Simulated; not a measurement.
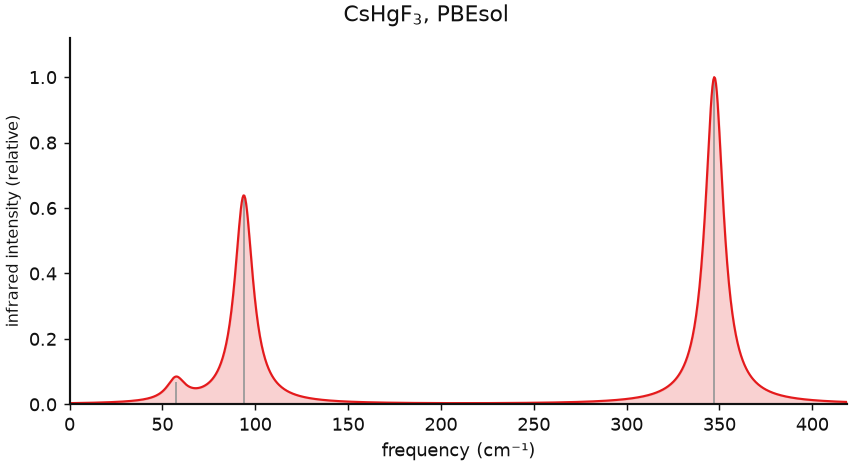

Plotted: infrared spectrum of the zone-centre phonons for CsHgF₃, space group Pm-3m (No. 221). Lines are broadened by Lorentzians of 12 cm⁻¹ full width; the spectrum is scaled to its strongest line. These are zero-field (TO) frequencies; inactive modes don't show.

The given structure:
```yaml
crystal:
  lattice:
    - [4.57158, 0.00000, 0.00000]
    - [0.00000, 4.57158, 0.00000]
    - [0.00000, 0.00000, 4.57158]
  atoms:
    - { symbol: Cs, position: [0.00000, 0.00000, 0.00000] }
    - { symbol: Hg, position: [0.50000, 0.50000, 0.50000] }
    - { symbol: F, position: [0.00000, 0.50000, 0.50000] }
    - { symbol: F, position: [0.50000, 0.00000, 0.50000] }
    - { symbol: F, position: [0.50000, 0.50000, 0.00000] }
```

Computed with an electronic-structure code: perturbation theory at the zone centre of a relaxed insulator, optical modes (intensities summed over a level), dielectric tensors and Born charges, a negative frequency is imaginary, spin-unpolarised plane waves. Level: PBEsol, no spin-orbit coupling.

periodic directions 3; potentials PAW; wave cutoff 420 eV; k mesh 6×6×6.

### Which are the strongest infrared lines?

The strongest infrared line is at 347.2 cm⁻¹, followed by 93.9 (64 % of it) and 57.3 (7 % of it).

Run time: the PBEsol phonon run behind this took 62 s of wall time on 2 threads (processor not recorded). Command: `dft run input.yaml --threads 2 --pin off --max-ram 18432MiB --backend cpu --events-out ev --progress --plain --runs-dir out`. The program was a development build.
